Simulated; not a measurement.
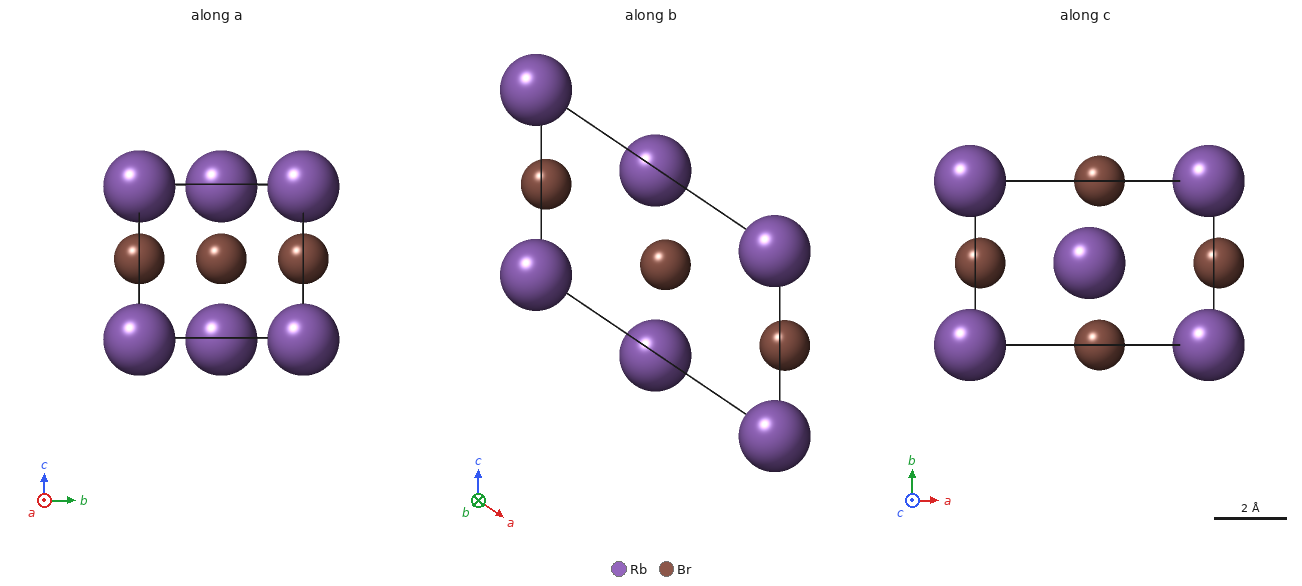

The figure gives a spheres-only picture of the atoms, viewed along the a axis, along the b axis and along the c axis. The conventional unit cell is outlined; an atom on or near a face, edge or corner is repeated at each equivalent position.

The box has a = 8.065 Å, b = 4.594 Å, c = 5.181 Å, α = 90.00°, β = 124.04°, γ = 90.00°.

The composition is RbBr.

**Identify the Bravais lattice.**

Base-centred monoclinic.

**Which of the 230 space groups is it?**

Cm (No. 8), with Rb on 2a and Br on 2a.

Origin of the cell: a structure as deposited in the Crystallography Open Database. The cell was then strained or its atoms displaced on purpose. A calculation with the program used it as input.

Cost: the PBE single point behind this (2 atoms in its input) needed 17 s on one thread (processor not recorded). The program was a development build.
